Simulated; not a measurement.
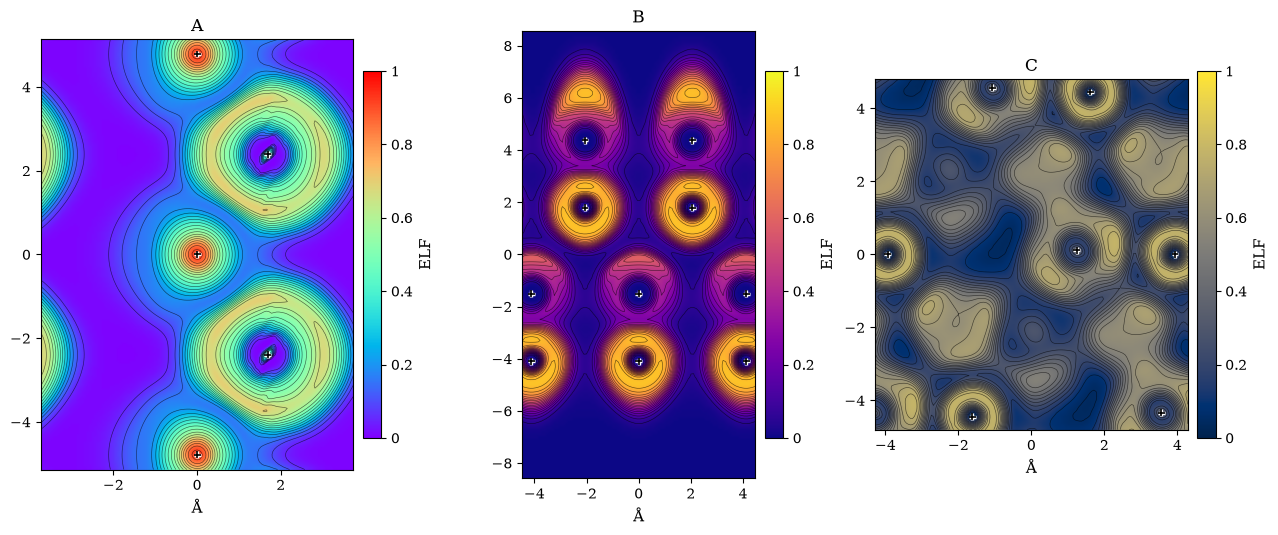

The electron localisation function of 3 systems, each on a plane through atoms (crosses mark nuclei in the plane).

Computed with DFT PBE, scalar-relativistic, plane waves, PAW.

System 1: CdTe, the (110) plane of the conventional cell. Space group F-43m; a structure from a database of computed crystals, not necessarily the ambient phase; computed pressure about −2 GPa in this cell.

```
Cd Te
1.0
     6.77050    0.00000    0.00000
     0.00000    0.00000   -6.77050
     0.00000    6.77050    0.00000
Cd Te
4 4
Direct
  0.50000 0.50000 0.00000
  0.00000 0.50000 0.50000
  0.00000 0.00000 0.00000
  0.50000 0.00000 0.50000
  0.25000 0.75000 0.25000
  0.75000 0.75000 0.75000
  0.75000 0.25000 0.25000
  0.25000 0.25000 0.75000
```

System 2: SnS (slab), the (010) plane of the calculation cell, a cut from vacuum to vacuum. 

```yaml
crystal:
  lattice:
    - [4.11816, 0.00000, 0.00000]
    - [0.00000, 4.11907, 0.00000]
    - [0.00000, 0.00000, 25.78644]
  atoms:
    - { symbol: Sn, position: [0.50000, 0.25000, 0.32963] }
    - { symbol: S, position: [0.00000, 0.75000, 0.34036] }
    - { symbol: S, position: [0.50000, 0.25000, 0.43046] }
    - { symbol: Sn, position: [0.00000, 0.75000, 0.44119] }
    - { symbol: Sn, position: [0.00000, 0.25000, 0.55810] }
    - { symbol: S, position: [0.50000, 0.75000, 0.56881] }
    - { symbol: S, position: [0.00000, 0.25000, 0.65868] }
    - { symbol: Sn, position: [0.50000, 0.75000, 0.66906] }
```

System 3: NbAs$_{2}$, the (11̄0) plane of the conventional cell. Space group C2/m.

```yaml
crystal:
  lattice:
    - [9.43481, 0.00000, 0.00068]
    - [0.00000, 3.41071, 0.00000]
    - [-3.86361, 0.00000, 6.85425]
  atoms:
    - { symbol: Nb, position: [0.34319, 0.00000, 0.30418] }
    - { symbol: Nb, position: [0.84319, 0.50000, 0.30418] }
    - { symbol: Nb, position: [0.15681, 0.50000, 0.69582] }
    - { symbol: Nb, position: [0.65681, 0.00000, 0.69582] }
    - { symbol: As, position: [0.14148, 0.50000, 0.02851] }
    - { symbol: As, position: [0.64148, 0.00000, 0.02851] }
    - { symbol: As, position: [0.35852, 0.00000, 0.97149] }
    - { symbol: As, position: [0.85852, 0.50000, 0.97149] }
    - { symbol: As, position: [0.09486, 0.00000, 0.39321] }
    - { symbol: As, position: [0.59486, 0.50000, 0.39321] }
    - { symbol: As, position: [0.40514, 0.50000, 0.60679] }
    - { symbol: As, position: [0.90514, 0.00000, 0.60679] }
```

Which map belongs to which system?

Panel A is system 1, CdTe: the plane holds Cd and Te. Cd–Te (2.93 Å): the ELF peaks at about 0.70 in the valence shell of Te, 1.2 Å from its nucleus, and drops to about 0.15 between the two atoms. Panel B is system 2, SnS: the plane holds S and Sn. Sn–S (2.59 Å): the ELF peaks at about 0.85 in the valence shell of S, 0.8 Å from its nucleus, and is about 0.55 at the midpoint. Panel C is system 3, NbAs$_{2}$: the plane holds Nb and As. Nb–As (2.69 Å): the ELF is about 0.55 at the midpoint.

Timing: 3 timed runs behind this (inputs of 2 to 8 atoms) needed 25 to 90 s of wall time each, on 1 to 2 threads of Intel Xeon 6975P-C (Granite Rapids) or Intel Xeon Platinum 8488C (Sapphire Rapids). Among them: PBE relaxation (8 atoms), 25 s on 2 threads; PBE cell relaxation (6 atoms), 90 s on 2 threads. Launch command of the longest: `dft run input.yaml --threads 2 --pin off --max-ram 5120MiB --backend cpu --events-out ev --progress --plain --runs-dir out`. This isn't a like-for-like benchmark. The hosts were shared, so the times are rough. The program was a development build.
